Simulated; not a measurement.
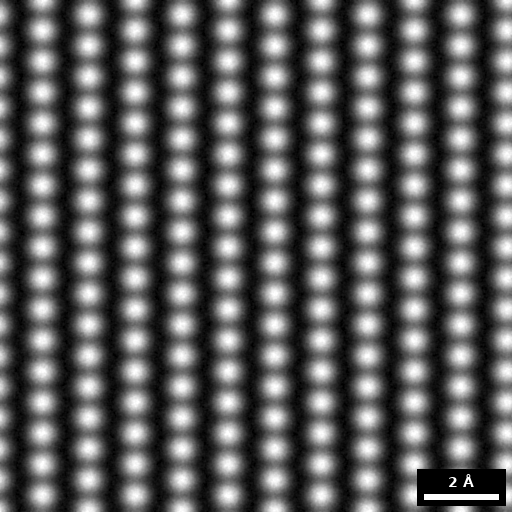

Dark-field STEM-like image of Cr (Fm-3m, No. 225). Simulation: incoherent imaging, intensity Z^1.7 per atom, probe width 0.50 Å, thin sample. The display is stretched by a gamma of 0.65; percentages refer to the linear signal. Shot noise was added. Atomic positions: coordinates from a relaxation with DFT r2SCAN, scalar-relativistic, plane waves, PAW.

```cif
data_structure
_symmetry_space_group_name_H-M 'Fm-3m'
_symmetry_Int_Tables_number 225
_cell_length_a 3.5964
_cell_length_b 3.5964
_cell_length_c 3.5964
_cell_angle_alpha 90.000
_cell_angle_beta 90.000
_cell_angle_gamma 90.000
_cell_volume 46.52
loop_
_atom_site_label
_atom_site_type_symbol
_atom_site_symmetry_multiplicity
_atom_site_Wyckoff_symbol
_atom_site_fract_x
_atom_site_fract_y
_atom_site_fract_z
_atom_site_occupancy
Cr1 Cr 4 a 0.00000 0.00000 0.00000 1
```

Along which zone axis is the crystal seen: [211], [210], [221] or [111]? (Directions equivalent by symmetry count as one.)

[221]. The projected cells are 1.27 × 2.08 Å, 90° for [211]; 0.80 × 1.80 Å, 90° for [210]; 0.85 × 1.34 Å, 108° for [221]; 1.47 × 1.47 Å, 120° for [111], and the image repeats as the [221] one does.

Timing: the r2SCAN cell relaxation behind this took 2 min of wall time on one thread (processor not recorded). The program was a development build.
